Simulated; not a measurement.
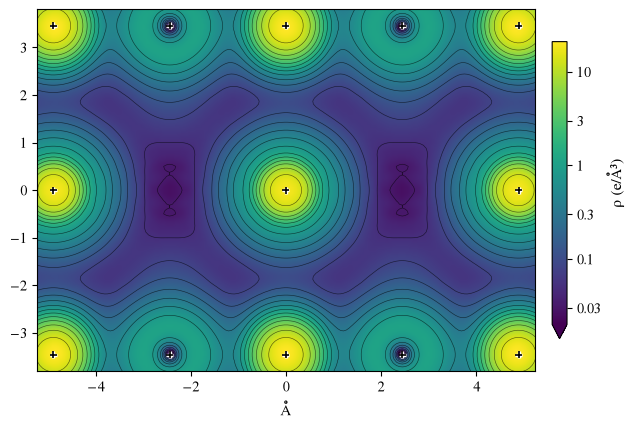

The valence electron density on a plane through atoms (crosses mark nuclei in the plane).

Computed with an electronic-structure code, DFT PBEsol, plane waves, PAW.

Candidates:
A. Ag3SI, a = 4.89 Å, b = 4.89 Å, c = 4.89 Å, α = 90.00°, β = 90.00°, γ = 90.00°. Space group Pm-3m.
B. AlNi, a = 2.70 Å, b = 2.73 Å, c = 3.16 Å, α = 90.82°, β = 90.49°, γ = 91.71°. Space group P1; a structure from a database of computed crystals, not necessarily the ambient phase; the program warned that a starting moment wasn't kept; spin-polarised, but the moments vanished.
C. KRb2ScF6, a = 9.02 Å, b = 9.02 Å, c = 9.02 Å, α = 90.00°, β = 90.00°, γ = 90.00°. Space group Fm-3m.

> Which candidate gave the map?

Candidate A: Ag3SI on the (011) plane of the conventional cell, which holds Ag, S and I. Ag–S (2.44 Å): ρ is about 0.48 e/Å³ halfway. Ag–I (3.46 Å): ρ at the midpoint is about 0.11 e/Å³.

Cost: 3 timed runs behind this (inputs of 2 to 10 atoms) took 4.9 to 11 s of wall time each, on one thread of Arm Neoverse V2 or Intel Xeon 6975P-C (Granite Rapids). The hosts were shared with other jobs. The program was a development build.
